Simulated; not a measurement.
## Two runs on W

System: W (6 atoms in the cell).
Method of the first run: DFT r2SCAN, scalar-relativistic, plane waves, PAW, no spin polarisation.

The structure derives from an entry of the Crystallography Open Database. Text and figures count atoms from 1; the logs count them from 0 in places.

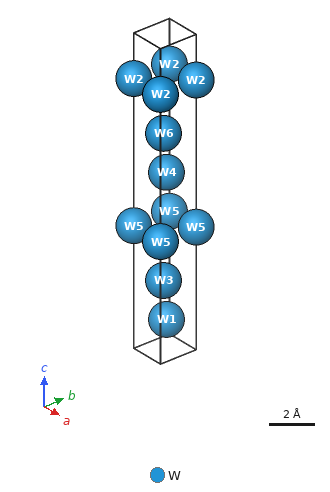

**Figure 1.** The structure as given in the input (spheres-only view of the cell of the calculation, set on other vectors, seen at an oblique angle; atoms are numbered from 1 in the order of the input). An atom can appear more than once, as a periodic image.

### The input, the first run
```yaml
crystal:
  lattice:
    - [2.0085763245, -2.0085763245, 0.0]
    - [2.0085763245, 0.0, -2.0085763245]
    - [8.6116555672, 8.6116555672, 8.6116555672]
  atoms:
    - { symbol: W, position: [0.6666666667, 0.6666666667, 0.0777308766] }
    - { symbol: W, position: [0.0, 0.0, 0.8551951357] }
    - { symbol: W, position: [0.3333333333, 0.3333333333, 0.2332237284] }
    - { symbol: W, position: [0.6666666667, 0.6666666667, 0.5442094321] }
    - { symbol: W, position: [0.0, 0.0, 0.3887165803] }
    - { symbol: W, position: [0.3333333333, 0.3333333333, 0.6997022839] }
basis:
  ecutwfc: 500
kpoints:
  mp_grid: { grid: [24, 24, 5] }
hamiltonian:
  xc: r2scan
scf:
  occupations: { method: gaussian, width: 0.15 }
output:
  forces: true
  stress: true
  eigenvalues: true
```

Command:
```bash
dft run input.yaml --threads 2 --pin off --max-ram 5120MiB --backend cpu --events-out ev --progress --plain --runs-dir out
```

Hardware: 2 threads of Arm Neoverse V1, 24 GiB of memory available, shared host.

### Output, shortened to warnings, some set-up lines, iterations and results (the first run)
```
Basis set: ecut = 500 eV, 2647 PW (Γ), exchange–correlation on 96×96×480 points (64 copies of the dense FFT grid, shifted against one another)
Symmetry: 12 space group operations
k-points: 279 of 2880
Initial density: superposition of atomic densities (neutral atoms: chi_scale 0, normalization atom), corrected by the library's trained network
[...]
SCF iter   1: F=—  HF=-62379.041796 eV  |F-HF|=—  |Δ(HF+E_count)|=         —  Δρ=9.06e-3  dr2=3.06e-1  dr2_τ=2.49e-1  ethr=1.77e-3  ⟨swp⟩=4.4  Hψ=52530  notcnv=0
SCF iter   2: F=—  HF=-62379.094059 eV  |F-HF|=—  |Δ(HF+E_count)|=   5.23e-2  Δρ=4.66e-3  dr2=1.54e-2  dr2_τ=6.37e-3  ethr=3.64e-4  ⟨swp⟩=1.0  Hψ=16461  notcnv=0  defer=3
SCF iter   3: F=—  HF=-62379.097162 eV  |F-HF|=—  |Δ(HF+E_count)|=   3.10e-3  Δρ=2.50e-3  dr2=9.50e-3  dr2_τ=4.65e-4  ethr=1.84e-5  ⟨swp⟩=2.1  Hψ=17500  notcnv=0  defer=3
SCF iter   4: F=—  HF=-62379.097854 eV  |F-HF|=—  |Δ(HF+E_count)|=   6.92e-4  Δρ=5.22e-4  dr2=6.32e-4  dr2_τ=3.45e-5  ethr=1.13e-5  ⟨swp⟩=2.0  Hψ=18124  notcnv=0  defer=3
SCF iter   5: F=—  HF=-62379.097897 eV  |F-HF|=—  |Δ(HF+E_count)|=   4.31e-5  Δρ=2.69e-4  dr2=1.40e-3  dr2_τ=1.87e-5  ethr=7.53e-7  ⟨swp⟩=2.1  Hψ=16870  notcnv=0  defer=3
SCF iter   6: F=—  HF=-62379.097891 eV  |F-HF|=—  |Δ(HF+E_count)|=   6.54e-6  Δρ=1.22e-4  dr2=1.42e-4  dr2_τ=2.99e-6  ethr=7.53e-7  ⟨swp⟩=1.0  Hψ=13685  notcnv=0  defer=3
SCF iter   7: F=—  HF=-62379.097895 eV  |F-HF|=—  |Δ(HF+E_count)|=   4.50e-6  Δρ=3.01e-5  dr2=5.69e-6  dr2_τ=4.83e-8  ethr=1.69e-7  ⟨swp⟩=1.1  Hψ=13706  notcnv=0  defer=3
SCF iter   8: F=—  HF=-62379.097971 eV  |F-HF|=—  |Δ(HF+E_count)|=   7.55e-5  Δρ=6.95e-6  dr2=1.52e-7  dr2_τ=3.92e-9  ethr=6.78e-9  ⟨swp⟩=2.0  Hψ=17747  notcnv=0  defer=3
SCF iter   9: F=-62379.097971 eV  HF=-62379.097971 eV  |F-HF|=2.24e-9  |Δ(HF+E_count)|=   8.21e-9  Δρ=1.66e-6  dr2=6.14e-9  dr2_τ=2.84e-10  ethr=1.19e-10  ⟨swp⟩=10.8  …
SCF 1 converged in 9 iterations: F = -62379.097971 eV  dr2 = 6.14e-9
SCF converged after 9 iterations
Free energy (F): -62379.097971 eV
Harris-Foulkes:  -62379.097971 eV  (|F-HF|=2.24e-9)
Internal energy: -62379.010964 eV  (E = F + TS)
E sigma→0 (E₀):  -62379.054467 eV
Entropy (-TS):   -0.087007 eV (-14.501 meV/atom)
Fermi energy:    19.766027 eV
--- Per-component energies (eV) ---
  E_band       = -752.782851
  E_kinetic    = 2692.510044
  E_local      = -4979.375209  (includes V_loc(G=0)·N_el)
  E_nonlocal   = 9.695014
  E_hartree    = 1896.719140
  E_xc         = -1487.872085
  E_vxc        = -1550.983819  (∫ρ·V_xc dr)
  E_paw        = -51558.603731  (= ΣΔE_a)
  E_vpaw       = -798.603769  (= ΣTr[D̂ρ^β])
  E_aug_tail   = -0.000275  (compensation charges beyond the density's cutoff)
  E_vtau       = 80.537319  (kinetic-family band-sum trace: ∫τ·v_τ [+ j·A + Jᵃ·Aᵃ] dr)
  E_ewald      = -8948.556169
  E_core_change = -3.527693  (= ΣΔE_core)
  E_smearing   = -0.087007  (= −TS)
  E_closure    = 0.000000  (closes the sum)
  Σ components = -62379.097971   (vs F -62379.097971, Δ=0.00e0)
--- Forces (eV/Å), atoms counted from 1 ---
  atom   1  W     -0.98242509    -0.98242509    -0.98242509
  atom   2  W      0.98242509     0.98242509     0.98242509
  atom   3  W      0.17360046     0.17360046     0.17360046
  atom   4  W     -0.14745776    -0.14745776    -0.14745776
  atom   5  W      0.14745776     0.14745776     0.14745776
  atom   6  W     -0.17360046    -0.17360046    -0.17360046
  max |Σ_I F_I| component: 3.05e-16 eV/Å
--- Stress (GPa, compression-positive) ---
       -7.657027       2.384610       2.384610
        2.384610      -7.657027       2.384610
        2.384610       2.384610      -7.657027
  P = ⅓ Tr σ = -7.6570 GPa (-76.570 kbar)
```

The input of the second run differs as follows (lines with − go, lines with + come):
```diff
-    - [8.6116555672, 8.6116555672, 8.6116555672]
+    - [8.3229804326, 8.3229804326, 8.3229804326]
-    - { symbol: W, position: [0.6666666667, 0.6666666667, 0.0777308766] }
-    - { symbol: W, position: [0.0, 0.0, 0.8551951357] }
-    - { symbol: W, position: [0.3333333333, 0.3333333333, 0.2332237284] }
-    - { symbol: W, position: [0.6666666667, 0.6666666667, 0.5442094321] }
-    - { symbol: W, position: [0.0, 0.0, 0.3887165803] }
-    - { symbol: W, position: [0.3333333333, 0.3333333333, 0.6997022839] }
+    - { symbol: W, position: [0.6666666667, 0.6666666667, 0.0804269026] }
+    - { symbol: W, position: [0.0, 0.0, 0.8848568143] }
+    - { symbol: W, position: [0.3333333333, 0.3333333333, 0.2413128849] }
+    - { symbol: W, position: [0.6666666667, 0.6666666667, 0.5630848496] }
+    - { symbol: W, position: [0.0, 0.0, 0.4021988673] }
+    - { symbol: W, position: [0.3333333333, 0.3333333333, 0.723970832] }
```

Predict how the results change.

With the same functional and potentials, the second run lies 134.6 meV per atom lower. The pressure goes from −7.66 to −6.23 GPa. The largest force goes from 1.702 to 2.275 eV/Å. The volume per atom goes from 17.37 to 16.79 Å³. The number of SCF iterations is the same. The plane waves at Γ go from 2647 to 2549.

### Output, shortened to warnings, some set-up lines, iterations and results (the second run)
```
Basis set: ecut = 500 eV, 2549 PW (Γ), exchange–correlation on 96×96×432 points (64 copies of the dense FFT grid, shifted against one another)
Symmetry: 12 space group operations
k-points: 279 of 2880
Initial density: superposition of atomic densities (neutral atoms: chi_scale 0, normalization atom), corrected by the library's trained network
[...]
SCF iter   1: F=—  HF=-62379.895301 eV  |F-HF|=—  |Δ(HF+E_count)|=         —  Δρ=1.27e-2  dr2=3.26e0  dr2_τ=2.74e-1  ethr=1.77e-3  ⟨swp⟩=4.3  Hψ=52144  notcnv=0
SCF iter   2: F=—  HF=-62379.900847 eV  |F-HF|=—  |Δ(HF+E_count)|=   5.55e-3  Δρ=4.91e-3  dr2=2.47e-2  dr2_τ=2.03e-2  ethr=1.77e-3  ⟨swp⟩=1.0  Hψ=16461  notcnv=0  defer=20
SCF iter   3: F=—  HF=-62379.906143 eV  |F-HF|=—  |Δ(HF+E_count)|=   5.30e-3  Δρ=2.78e-3  dr2=4.35e-2  dr2_τ=5.56e-4  ethr=2.93e-5  ⟨swp⟩=2.0  Hψ=16950  notcnv=0  defer=20
SCF iter   4: F=—  HF=-62379.905584 eV  |F-HF|=—  |Δ(HF+E_count)|=   5.59e-4  Δρ=6.82e-4  dr2=7.05e-4  dr2_τ=4.84e-5  ethr=2.93e-5  ⟨swp⟩=1.9  Hψ=15521  notcnv=0  defer=20
SCF iter   5: F=—  HF=-62379.905529 eV  |F-HF|=—  |Δ(HF+E_count)|=   5.51e-5  Δρ=2.90e-4  dr2=8.62e-4  dr2_τ=2.15e-5  ethr=8.39e-7  ⟨swp⟩=2.0  Hψ=18100  notcnv=0  defer=20
SCF iter   6: F=—  HF=-62379.905513 eV  |F-HF|=—  |Δ(HF+E_count)|=   1.58e-5  Δρ=1.10e-4  dr2=1.59e-4  dr2_τ=2.07e-6  ethr=8.39e-7  ⟨swp⟩=1.0  Hψ=13667  notcnv=0  defer=20
SCF iter   7: F=—  HF=-62379.905512 eV  |F-HF|=—  |Δ(HF+E_count)|=   1.53e-6  Δρ=3.31e-5  dr2=4.58e-6  dr2_τ=1.89e-7  ethr=1.89e-7  ⟨swp⟩=1.0  Hψ=13667  notcnv=0  defer=20
SCF iter   8: F=—  HF=-62379.905510 eV  |F-HF|=—  |Δ(HF+E_count)|=   1.79e-6  Δρ=1.23e-5  dr2=2.05e-6  dr2_τ=7.35e-9  ethr=5.45e-9  ⟨swp⟩=1.9  Hψ=16490  notcnv=0  defer=20
SCF iter   9: F=-62379.905510 eV  HF=-62379.905510 eV  |F-HF|=1.29e-8  |Δ(HF+E_count)|=   8.13e-9  Δρ=2.73e-6  dr2=2.01e-8  dr2_τ=8.29e-10  ethr=1.19e-10  ⟨swp⟩=9.3  Hψ=53766 …
SCF 1 converged in 9 iterations: F = -62379.905510 eV  dr2 = 2.01e-8
SCF converged after 9 iterations
Free energy (F): -62379.905510 eV
Harris-Foulkes:  -62379.905510 eV  (|F-HF|=1.29e-8)
Internal energy: -62379.820244 eV  (E = F + TS)
E sigma→0 (E₀):  -62379.862877 eV
Entropy (-TS):   -0.085266 eV (-14.211 meV/atom)
Fermi energy:    20.605776 eV
--- Per-component energies (eV) ---
  E_band       = -685.036307
  E_kinetic    = 2694.660439
  E_local      = -4098.632136  (includes V_loc(G=0)·N_el)
  E_nonlocal   = 8.720161
  E_hartree    = 1490.537662
  E_xc         = -1489.286159
  E_vxc        = -1552.882628  (∫ρ·V_xc dr)
  E_paw        = -51558.519637  (= ΣΔE_a)
  E_vpaw       = -798.504649  (= ΣTr[D̂ρ^β])
  E_aug_tail   = -0.000285  (compensation charges beyond the density's cutoff)
  E_vtau       = 80.527807  (kinetic-family band-sum trace: ∫τ·v_τ [+ j·A + Jᵃ·Aᵃ] dr)
  E_ewald      = -9423.772595
  E_core_change = -3.527693  (= ΣΔE_core)
  E_smearing   = -0.085266  (= −TS)
  E_closure    = -0.000000  (closes the sum)
  Σ components = -62379.905510   (vs F -62379.905510, Δ=0.00e0)
--- Forces (eV/Å), atoms counted from 1 ---
  atom   1  W     -1.31348654    -1.31348654    -1.31348654
  atom   2  W      1.31348654     1.31348654     1.31348654
  atom   3  W      0.20455565     0.20455565     0.20455565
  atom   4  W     -0.11115387    -0.11115387    -0.11115387
  atom   5  W      0.11115387     0.11115387     0.11115387
  atom   6  W     -0.20455565    -0.20455565    -0.20455565
  max |Σ_I F_I| component: 2.50e-16 eV/Å
--- Stress (GPa, compression-positive) ---
       -6.233144       1.120923       1.120923
        1.120923      -6.233144       1.120923
        1.120923       1.120923      -6.233144
  P = ⅓ Tr σ = -6.2331 GPa (-62.331 kbar)
```

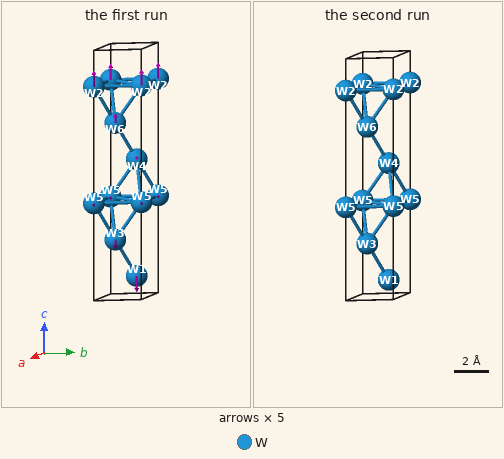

**Figure 2.** The two input geometries at one scale (ball-and-stick view of the cell of the calculation, set on other vectors, seen slightly off an axis). The pink arrows on the first give the shifts of the atoms relative to the cell, with their mean removed, magnified 5 times. The largest moves relative to the cell, 0.19 Å, are those of W1 and W2. (The mean shift of all atoms is removed.) The volume changes by −3.4 %, with a = b stay at 2.841 Å, c 14.916 → 14.416 Å (−3.4 %).

### The two runs side by side

| quantity | the first run | the second run |
| --- | --- | --- |
| outcome | converged | converged |
| free energy per atom (eV) | −10396.5163 | −10396.6509 |
| energy per atom, smearing taken to zero (eV) | −10396.5091 | −10396.6438 |
| gap on the mesh (eV) | 0.00 | 0.00 |
| pressure (GPa) | −7.66 | −6.23 |
| volume per atom (Å³) | 17.37 | 16.79 |
| largest force (eV/Å) | 1.702 | 2.275 |
| SCF iterations | 9 | 9 |
| irreducible k-points | 279 | 279 |
| plane waves at Γ | 2647 | 2549 |
| wall time (shared host) | 83 s | 94 s |

For both runs: Spin–orbit coupling is left out, which matters for W. For the first run: The cell is under a tension of 7.7 GPa at this level, so it is not at its volume of zero pressure. For the second run: The cell is under a tension of 6.2 GPa at this level, so it is not at its volume of zero pressure.
